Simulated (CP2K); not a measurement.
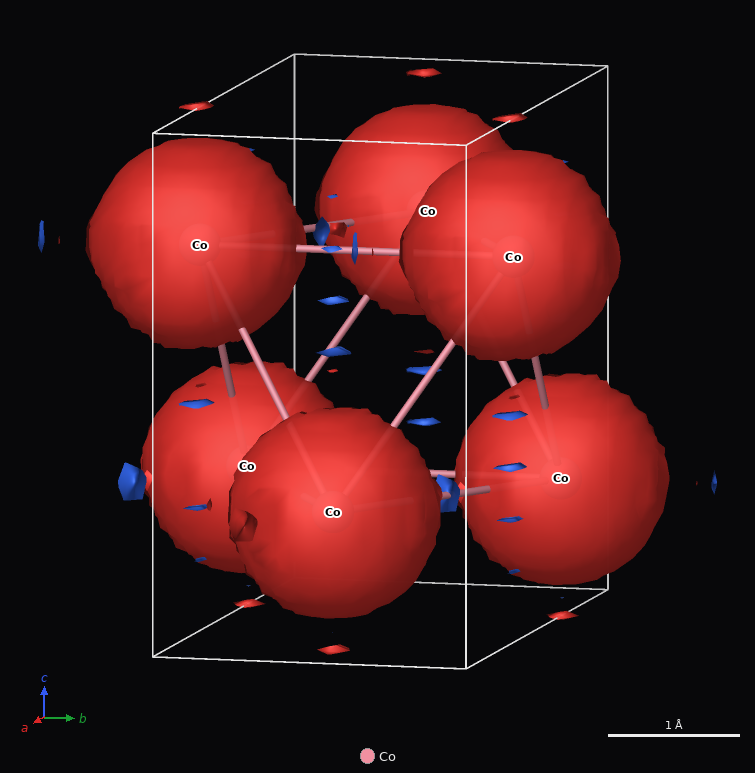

The picture shows: Co. Isosurfaces of the magnetisation density (up minus down) at +0.1 (red) and −0.1 e/Å³ (blue), seen slightly off an axis. Sticks mark near contacts.

Space group C2/m (the symbol depends on the tolerance); a structure from a database of computed crystals, not necessarily the ambient phase; changed on purpose from its base cell (atoms moved at random by about 0.05 A); not relaxed (largest force 0.6 eV/Å); computed pressure about −7 GPa in this cell; spin-polarised.

The calculation used Kohn-Sham DFT of a periodic cell, PBEsol, GTH-PBE with UZH-TZVP basis in CP2K 2026.2.

**Where is the spin, and how is it ordered?**

The largest spin moments sit on Co: +1.7 μB (×4) in one cell of 4 atoms: parallel main moments (a ferromagnetic arrangement) in this solution. The cell of the calculation (2 atoms) carries 3.4 μB of net spin moment.

Timing: the PBEsol single point behind this (2 atoms in its input) took 8.7 min of wall time on one thread of Arm Neoverse V1. The command was `OMP_NUM_THREADS=1 cp2k.psmp -i co_scf.inp -o co_scf.out`. The host was shared, so the time is rough.
